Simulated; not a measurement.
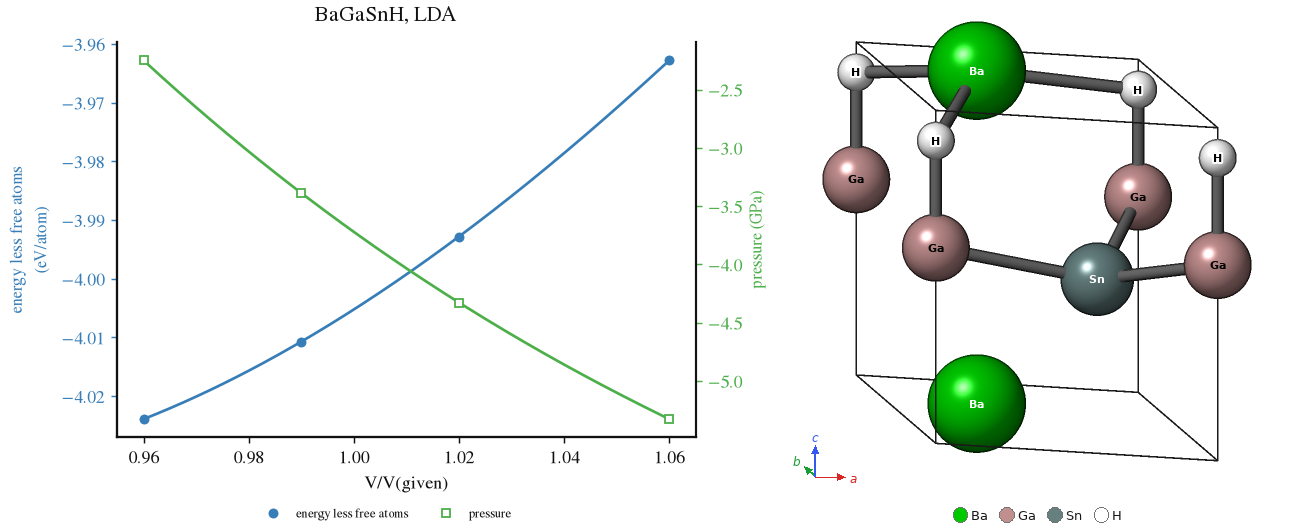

Plotted: energy less free atoms and pressure against V/V(given) for BaGaSnH, space group P3m1 (No. 156). The conventional cell is drawn beside the plot.

Cell as given: a = 4.591 Å, b = 4.591 Å, c = 5.426 Å, α = 90.00°, β = 90.00°, γ = 120.00°; 4 atoms.

Computed with an electronic-structure code: periodic Kohn-Sham DFT of a crystal at fixed atoms, scaled to the stated factor times the given cell; pressure positive in compression, energy less spherical unpolarised free atoms. Level: LDA.

- method: all-electron LAPW
- relativity: scalar
- k mesh: 6×6×5
- occupations: Fermi–Dirac
- smearing width: 0.02 eV
- basis error target: 0.5 (meV/atom)
- nucleus: Gaussian

V(given) is 24.76 Å³/atom.

> How does the energy less free atoms vary with V/V(given)?

It rises from −4.0239 eV/atom at V/V(given) 0.96 to −3.9628 eV/atom at 1.06.

> Read off the course of the pressure.

It falls from −2.249 GPa at V/V(given) 0.96 to −5.327 GPa at 1.06.

Limits of the calculation: no spin-orbit coupling on heavy atoms; small gap, it may come from the mesh; the volumes run don't bracket the minimum of the energy, so any equilibrium value is extrapolated; the atomic fractions, and in a volume scan the shape, are frozen while scaling, which makes layered, chain and framework solids too stiff.

Run times: 4 timed runs behind this (inputs of 4 atoms) needed 2.9 to 3 min of wall time each, on one thread of Arm Neoverse V1. Launch command: `dft run input.yaml --threads 1 --pin off --max-ram 4096MiB --backend cpu --events-out ev --progress --plain --runs-dir out`. The hosts were shared with other jobs. The program was a development build.
